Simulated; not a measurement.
Structure: a (001) slab cut from SnS2 (P-3m1), ended by S planes, 27 atoms in the cell, the slab at its places in the relaxed adsorbed structure; a = 11.01 Å, b = 11.01 Å, c = 23.72 Å, α = 90.00°, β = 90.00°, γ = 120.00°.

Level of theory: DFT PBE+D3(BJ), scalar-relativistic, plane waves, PAW, no spin polarisation, 2×2×1 k mesh, Gaussian smearing of 0.05 eV.

What does the potential across the slab give for the band edges against vacuum?

From the vacuum level at the right face the ionisation potential is 6.77 eV and the electron affinity 5.20 eV; the left face gives the same. The slab's gap, their difference before rounding, is 1.57 eV. The two vacuum levels nearly agree, so the slab has next to no dipole along its normal. The outermost atoms are 3.0 Å apart, which leaves 20.8 Å of vacuum in a cell 23.7 Å high.

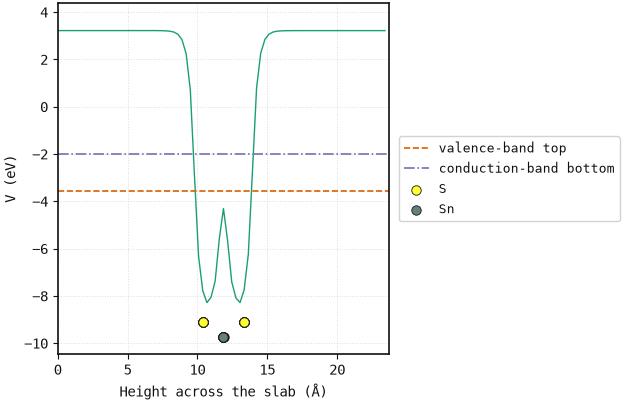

Plane-averaged electrostatic potential energy of an electron across the slab; circles at the bottom mark the heights of the atoms.

Time and hardware: the PBE+D3(BJ) single point behind this (27 atoms in its input) took 31 s on 4 threads of Arm Neoverse V2, with a peak memory of 6.7 GiB. The host was shared with other jobs. The program was a development build.
